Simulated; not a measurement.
Single-point calculation, with input and output: Hf₂S (part 2 of 2)

Continued. System: Hf₂S (slab, 12 atoms in the cell). Method: DFT PBEsol, scalar-relativistic, plane waves, PAW, no spin polarisation; cutoff 420 eV, 12×12×1 k-mesh, Gaussian smearing of 0.1 eV. The structure derives from a Materials Project entry. It belongs to a series of runs on one base structure; here: field: 1.5.

Geometry of the input (Å; fractional positions):
```
3.3465  0.0000  0.0000
-1.6733  2.8982  0.0000
0.0000  0.0000  36.5950
S  0.0000  0.0000  0.2049
Hf 0.6667  0.3333  0.2523
Hf 0.3333  0.6667  0.3169
S  0.0000  0.0000  0.3643
Hf 0.3333  0.6667  0.4117
Hf 0.6667  0.3333  0.4763
S  0.0000  0.0000  0.5237
Hf 0.6667  0.3333  0.5711
Hf 0.3333  0.6667  0.6357
S  0.0000  0.0000  0.6831
Hf 0.3333  0.6667  0.7304
Hf 0.6667  0.3333  0.7951
```

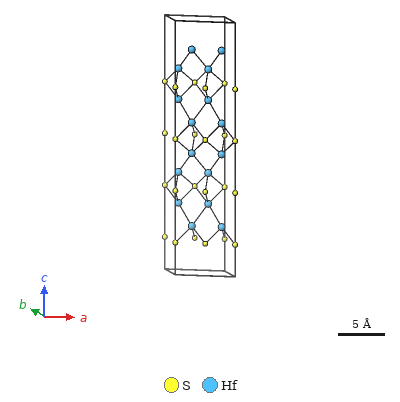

Figure 1. The structure (ball-and-stick view of the 2 × 1 repeat of the cell, with the vacuum cut short, seen slightly off an axis). An atom can appear more than once, as a periodic image.

**Output, continued**
```
  k-point 0: bands = ["-52.2162", "-51.9555", "-51.9490", "-51.9253", "-51.9056", "-51.8779", "-51.5509", "-51.1575", "-21.1092", "-20.9949", "-20.9215", "-20.6228", "-20.6228", "-20.6068", "-20.5176", "-20.4627", "-20.4627", "-20.4612", "-20.4335", "-20.4335", "-20.4251", "-20.4251", "-20.3935", "-20.3620", "-20.3620", "-20.3345", "-20.3345", "-20.0538", "-20.0538", "-19.7475", "-19.6522", "-19.6522", "-5.3268", "-5.2627", "-5.0915", "-2.2945", "-2.2235", "-2.1970", "-2.1970", "-2.1867", "-2.1867", "-2.1693", "-2.1199", "-1.9332", "-1.9307", "-1.9307", "-1.9245", "-1.9242", "-1.9242", "-1.9183", "-1.9126", "-1.9126", "-1.9065", "-1.9061", "-1.9061", "-1.8941", "-1.8923", "-1.8923", "-1.8859", "-1.8835", "-1.8835", "-1.8822", "-1.8792", "-1.8792", "-1.8741", "-1.8715", "-1.8715", "-1.8660", "-1.8580", "-1.8562", "-1.8486", "-1.8486", "-1.8453", "-1.8445", "-1.8445", "-1.8313", "-1.8124", "-1.8082", "-1.5295", "-1.5295", "-1.5242", "-1.5138", "-1.5014", "-1.5014", "-1.4646", "-1.1510", "-1.1136", "-1.1136", "-1.0964", "-1.0954", "-1.0952", "-1.0952", "2.3064", "2.6338", "2.9898", "4.8688", "5.2954", "6.0645", "6.6865", "6.7009", "6.7009", "6.7937", "6.7937", "6.9601", "6.9601", "7.0335", "8.8160", "9.1336", "9.4726", "9.6973", "9.6973", "9.9946", "10.5096", "10.5845", "10.5845", "10.6156", "10.6156", "10.6591", "10.7986", "10.7986", "10.9596", "10.9596", "11.3485", "11.3485", "11.3578", "11.7875", "11.7875", "12.0985", "12.1150", "12.1150", "12.6651", "12.6755", "12.6755", "12.8623", "12.8623", "13.0595", "13.2313", "13.2313", "13.2843", "13.2843"]
  k-point 1: bands = ["-52.2148", "-51.9536", "-51.9478", "-51.9233", "-51.9050", "-51.8773", "-51.5495", "-51.1563", "-21.1013", "-20.9851", "-20.9127", "-20.6704", "-20.6298", "-20.5954", "-20.5406", "-20.5092", "-20.4712", "-20.4508", "-20.4458", "-20.4420", "-20.4319", "-20.4300", "-20.3877", "-20.3793", "-20.3658", "-20.3589", "-20.3382", "-20.0862", "-20.0606", "-19.7454", "-19.6735", "-19.6576", "-5.2571", "-5.1999", "-5.0270", "-2.2279", "-2.2225", "-2.1984", "-2.1972", "-2.1869", "-2.1858", "-2.1672", "-2.1225", "-1.9314", "-1.9301", "-1.9297", "-1.9243", "-1.9232", "-1.9228", "-1.9167", "-1.9128", "-1.9112", "-1.9074", "-1.9064", "-1.9044", "-1.8927", "-1.8919", "-1.8918", "-1.8849", "-1.8836", "-1.8818", "-1.8805", "-1.8797", "-1.8792", "-1.8728", "-1.8720", "-1.8714", "-1.8688", "-1.8564", "-1.8553", "-1.8498", "-1.8492", "-1.8478", "-1.8447", "-1.8446", "-1.8341", "-1.8149", "-1.8110", "-1.5295", "-1.5282", "-1.5217", "-1.5125", "-1.5027", "-1.5017", "-1.4675", "-1.1491", "-1.1134", "-1.1124", "-1.0993", "-1.0985", "-1.0954", "-1.0903", "2.4558", "2.7677", "3.1042", "4.9909", "5.3988", "6.0112", "6.3434", "6.4582", "6.6421", "6.6551", "6.7373", "6.8822", "6.9038", "7.1873", "8.6266", "8.8864", "9.1626", "9.4813", "9.6920", "9.9898", "10.3370", "10.4424", "10.5263", "10.6856", "10.7142", "10.7563", "10.8040", "10.9230", "11.0557", "11.0857", "11.2036", "11.3567", "11.5406", "11.7201", "11.7573", "12.0135", "12.2126", "12.2670", "12.6230", "12.7353", "12.7521", "12.8858", "13.0073", "13.0391", "13.1399", "13.1531", "13.2136", "13.4269"]
  k-point 2: bands = ["-52.2111", "-51.9481", "-51.9444", "-51.9176", "-51.9033", "-51.8758", "-51.5456", "-51.1529", "-21.0802", "-20.9589", "-20.8896", "-20.7513", "-20.6485", "-20.6438", "-20.5950", "-20.5668", "-20.5022", "-20.4938", "-20.4647", "-20.4638", "-20.4471", "-20.4435", "-20.4302", "-20.4105", "-20.3766", "-20.3636", "-20.3490", "-20.1690", "-20.0791", "-19.7640", "-19.7108", "-19.6724", "-5.0630", "-5.0234", "-4.8453", "-2.2199", "-2.2020", "-2.1979", "-2.1871", "-2.1833", "-2.1612", "-2.1295", "-2.0424", "-1.9304", "-1.9270", "-1.9261", "-1.9236", "-1.9208", "-1.9187", "-1.9141", "-1.9122", "-1.9084", "-1.9077", "-1.9071", "-1.8990", "-1.8932", "-1.8904", "-1.8877", "-1.8844", "-1.8825", "-1.8805", "-1.8798", "-1.8768", "-1.8764", "-1.8762", "-1.8736", "-1.8709", "-1.8659", "-1.8562", "-1.8544", "-1.8542", "-1.8503", "-1.8490", "-1.8461", "-1.8428", "-1.8412", "-1.8214", "-1.8183", "-1.5290", "-1.5247", "-1.5155", "-1.5086", "-1.5052", "-1.5026", "-1.4750", "-1.1439", "-1.1124", "-1.1095", "-1.1068", "-1.1021", "-1.0959", "-1.0789", "2.8664", "3.1291", "3.4086", "5.0029", "5.2739", "5.4872", "5.8161", "6.0274", "6.4847", "6.5756", "6.7426", "6.7818", "7.1962", "7.5805", "8.1439", "8.3857", "8.7481", "9.0275", "9.6329", "9.8415", "9.8967", "10.0401", "10.1122", "10.3363", "10.6451", "10.8701", "11.0452", "11.0893", "11.2047", "11.2126", "11.4108", "11.5247", "11.6112", "11.8675", "11.9713", "12.1445", "12.3278", "12.3886", "12.6577", "12.8467", "12.8611", "12.9814", "13.0508", "13.1186", "13.1289", "13.3807", "13.4800", "13.7529"]
  k-point 18: bands = ["-52.1931", "-51.9290", "-51.9157", "-51.9007", "-51.8801", "-51.8785", "-51.5270", "-51.1368", "-20.9872", "-20.9499", "-20.9017", "-20.8434", "-20.8289", "-20.7972", "-20.7905", "-20.7820", "-20.7589", "-20.6705", "-20.6076", "-20.5980", "-20.5836", "-20.5686", "-20.5166", "-20.4866", "-20.4775", "-20.4506", "-20.3538", "-20.3515", "-20.3116", "-19.9096", "-19.8478", "-19.7253", "-4.0320", "-4.0216", "-3.8327", "-2.2094", "-2.2090", "-2.2063", "-2.1800", "-2.1797", "-2.1627", "-2.1317", "-1.9279", "-1.9193", "-1.9185", "-1.9156", "-1.9155", "-1.9131", "-1.9092", "-1.9052", "-1.9048", "-1.9027", "-1.8971", "-1.8950", "-1.8912", "-1.8876", "-1.8812", "-1.8803", "-1.8797", "-1.8792", "-1.8762", "-1.8762", "-1.8709", "-1.8696", "-1.8658", "-1.8608", "-1.8593", "-1.8583", "-1.8564", "-1.8480", "-1.8464", "-1.8461", "-1.8458", "-1.8305", "-1.8257", "-1.8235", "-1.8034", "-1.5193", "-1.5144", "-1.5142", "-1.5122", "-1.4946", "-1.4853", "-1.4800", "-1.2784", "-1.1423", "-1.1198", "-1.1108", "-1.1106", "-1.1026", "-1.0874", "-0.7258", "3.5286", "3.5365", "3.7151", "3.7725", "3.8030", "3.9755", "4.4793", "4.5341", "4.7068", "6.7717", "7.0321", "8.0218", "8.3761", "8.4689", "8.5447", "8.8110", "8.9810", "9.0044", "9.0099", "9.1393", "9.3526", "9.3658", "9.7736", "9.7826", "10.2695", "10.2990", "10.3009", "10.4944", "10.5032", "12.1504", "12.4512", "12.7828", "12.9645", "13.1449", "13.3874", "13.3954", "13.4868", "13.5607", "13.6506", "13.6522", "13.9590", "14.0009", "14.2452", "14.3674", "14.3688", "14.5706", "14.9647", "14.9808"]
```

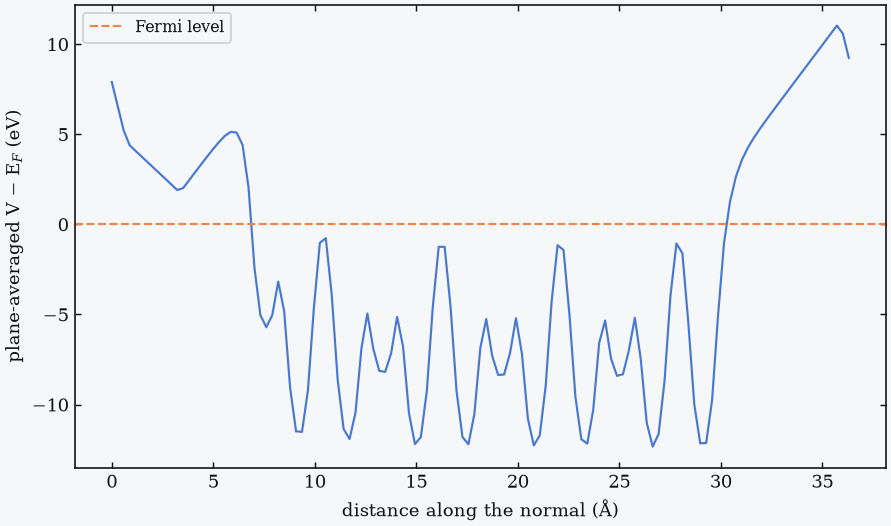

Figure 2. Plane average of the electrostatic potential energy of an electron across the cell, from the Fermi level.

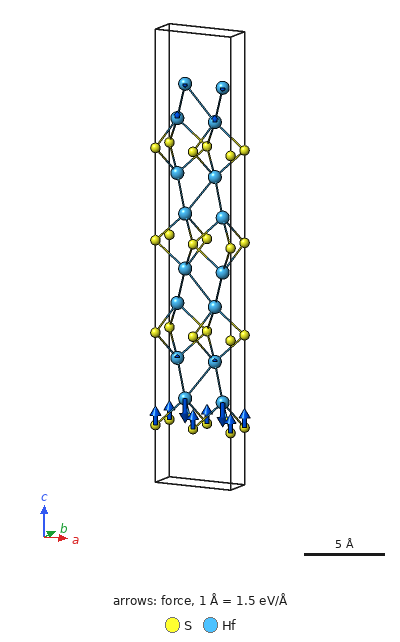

Figure 3. Forces on the atoms as blue arrows (ball-and-stick view of the 2 × 1 repeat of the cell, with the vacuum cut short, seen slightly off an axis); the smallest are left out. The largest act on Hf2 (2.39 eV/Å); S1 (1.90 eV/Å). Atoms are counted from 1 in the order of the input and aren't labelled in the picture. The geometry is not a stationary point of this energy.

The PBEsol single point behind this (12 atoms in its input) needed 3.1 min (wall time) on one thread of Intel Xeon at 2.7 GHz, with a peak memory of 1 GiB. Launch command: `dft run input.yaml --threads 1 --pin off --max-ram 2560MiB --backend cpu --events-out ev --progress --plain --runs-dir out`. The host was shared, so the time is rough. The program was a development build.
